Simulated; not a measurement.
A series of calculations on NbAs₂

**1. Relaxation**

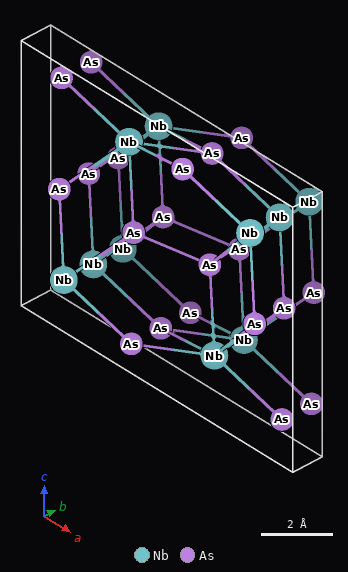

This is the input geometry for a relaxation of a crystal of NbAs$_{2}$ (set up in C2/m). Style: ball-and-stick. Shown: the conventional cell (2 times the calculation's cell), repeated 1 × 2 × 1 with one cell outlined, slightly off an axis. Lengths and directions refer to the drawn axes.

Case: relaxed at 15 GPa.

The calculation used DFT PBE, scalar-relativistic, plane waves, PAW.

The input:
```yaml
crystal:
  lattice:
    - [4.5835147015, -1.6412383121, 0.0047156633]
    - [4.5835147015, 1.6412383121, 0.0047156633]
    - [-3.7418989093, 0.0, 6.6258521261]
  atoms:
    - { symbol: Nb, position: [0.157143675, 0.157143675, 0.1955484694] }
    - { symbol: Nb, position: [0.842856325, 0.842856325, 0.8044515306] }
    - { symbol: As, position: [0.405546021, 0.405546021, 0.1107197265] }
    - { symbol: As, position: [0.594453979, 0.594453979, 0.8892802735] }
    - { symbol: As, position: [0.8597316921, 0.8597316921, 0.4722241047] }
    - { symbol: As, position: [0.1402683079, 0.1402683079, 0.5277758953] }
basis:
  ecutwfc: 420
kpoints:
  mp_grid: { grid: [12, 12, 6] }
hamiltonian:
  xc: pbe
scf:
  occupations: { method: gaussian, width: 0.1 }
output:
  forces: true
  stress: true
  eigenvalues: true
relax:
  adjacent_minimum: "off"
  f_tol: 0.008
  max_steps: 50
  cell: { stress_tol: 0.08, p_target: 15.0 }
```

Command:
```bash
dft run input.yaml --threads 1 --pin off --max-ram 2560MiB --backend cpu --events-out ev --progress --plain --runs-dir out
```

**Predict the outcome.**

The largest moves relative to the cell, 0.020 Å, are those of As3 and As4. As3 goes roughly along +c. Largest moves by element: As 0.020 Å, Nb 0.003 Å. Cell: a 9.167 → 9.209 Å (+0.5 %), b 3.282 → 3.273 Å (−0.3 %), c 7.609 → 7.616 Å (+0.1 %). Volume +0.2 %. Near-neighbour distances that change, for instance: Nb1–As4 2.672 → 2.684 Å, Nb1–Nb1 3.282 → 3.273 Å, Nb1–As3 2.640 → 2.648 Å, Nb1–Nb2 2.956 → 2.962 Å. The space group stays C2/m (No. 12). Over 2 accepted moves (4 points after the start) the energy falls by 5.0 meV per atom. With the target pressure of 15 GPa, the enthalpy E + pV changes by −1.4 meV per atom. Largest force component: 0.19 eV/Å at the start, 0.0031 eV/Å at the end. The pressure goes from 16.08 to 15.04 GPa. The line search rejected the trial step at point 1 of the run, counted from 0. The SCF was repeated once at an unchanged geometry on a basis and grid sized afresh for the cell, which shifted the energy by less than 0.05 meV per atom at most.

**2. Relaxation**

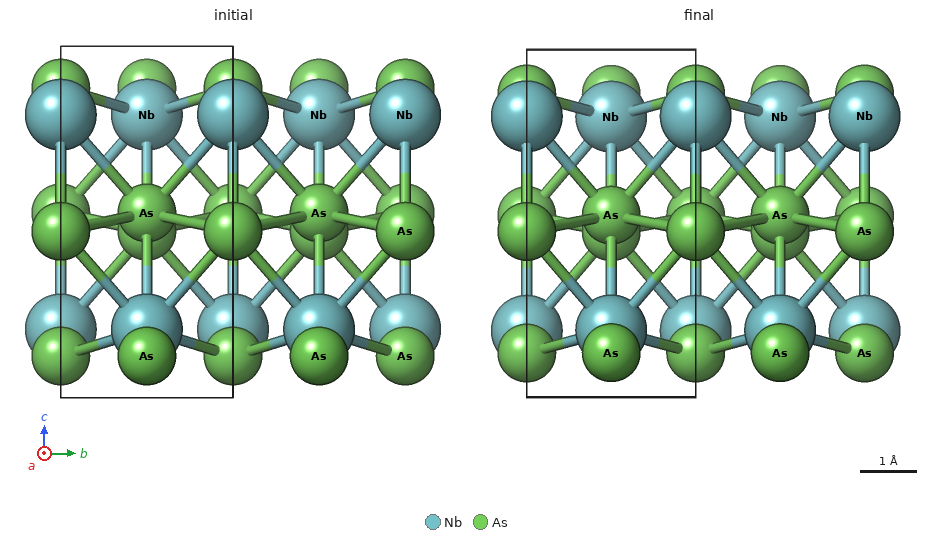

The structure of crystalline NbAs$_{2}$ (set up in C2/m) before (left) and after (right) a relaxation, at one scale.

The picture is a ball-and-stick view of the conventional cell (2 times the calculation's cell), repeated 1 × 2 × 1 with one cell outlined, seen along the a axis. Lengths and directions refer to the drawn axes.

Case: relaxed at 60 GPa.

The calculation used DFT PBE, scalar-relativistic, plane waves, PAW. Settings: plane-wave cutoff 420 eV; k-point mesh 12 × 12 × 6; occupations gaussian; smearing width 0.1 eV; target pressure 60 GPa; no spin polarisation; cell and atoms relaxed; force threshold 0.008 eV/Å; at most 50 steps.

### What changed between the two?

The energy rises by 0.665 eV per cell of the calculation in 4 accepted moves (7 points after the start). With the target pressure of 60 GPa, the enthalpy E + pV changes by −86.7 meV per cell of the calculation. Largest force component: 0.42 eV/Å at the start, 0.0023 eV/Å at the end. The pressure goes from 54.07 to 60.00 GPa. The line search rejected the trial steps at points 1, 4 of the run, counted from 0. At 1 point the geometry stayed and the basis and grid were re-selected for the new cell (energy shift of 0.5 meV per cell of the calculation at most each time). The largest moves relative to the cell, 0.058 Å, are those of As atoms. By element the largest moves are As 0.058 Å, Nb 0.017 Å. Cell: a 8.823 → 8.870 Å (+0.5 %), b 3.091 → 3.032 Å (−1.9 %), c 7.245 → 7.193 Å (−0.7 %), β 119.5° → 119.7°. Volume −2.3 %. Some distances before and after: Nb–Nb 3.091 → 3.032 Å, As–Nb 2.514 → 2.488 Å, Nb–Nb 2.821 → 2.795 Å, As–As 2.275 → 2.267 Å. Bond angles that change, for instance: Nb–As–Nb 136.0° → 138.4°, Nb–As–Nb 110.4° → 108.1°. The space group stays C2/m (No. 12). The run took 3.9 min on 1 thread of Intel(R) Xeon(R) 6975P-C (Granite Rapids), on a shared host, peak memory 1 GiB.

**3. Series**

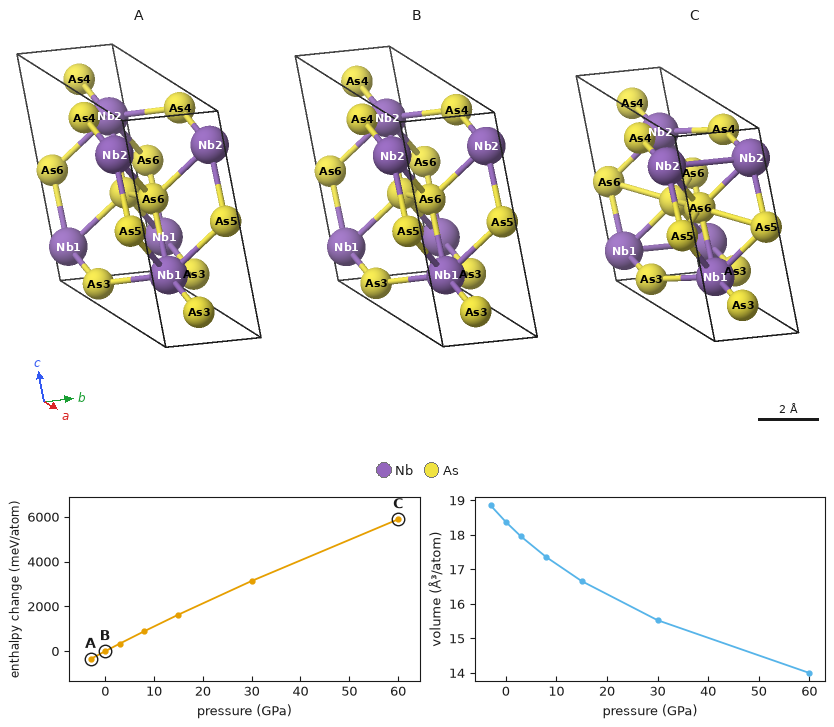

Members of a series of calculations on a crystal of NbAs₂ (set up in C2/m), marked on the first curve. A ball-and-stick model of the conventional cell (2 times the calculation's cell), seen slightly off an axis. Lengths and directions refer to the drawn axes.

Method: DFT PBE, scalar-relativistic, plane waves, PAW. (plane-wave cutoff 420 eV; k-point mesh 12 × 12 × 6; occupations gaussian; smearing width 0.1 eV; no spin polarisation)

> How does the crystal respond to pressure?

The structure is relaxed at several pressures. A (pressure −3.0 GPa): enthalpy change −349 meV/atom, volume 18.86 Å³ per atom. B (pressure 0.0 GPa): enthalpy change 0.0 meV/atom, volume 18.38 Å³ per atom. C (pressure 60.0 GPa): enthalpy change 5892 meV/atom, volume 14.00 Å³ per atom. The rest compares A with C. The drawn cell changes as follows: a 9.499 → 8.870 Å (−6.6 %), b 3.447 → 3.032 Å (−12.0 %), c 7.936 → 7.193 Å (−9.4 %), β 119.4° → 119.7°; the volume changes by −25.8 %. Near-neighbour distances before and after: Nb–Nb 3.447 → 3.032 Å, As–Nb 2.785 → 2.488 Å, Nb–Nb 3.071 → 2.795 Å.
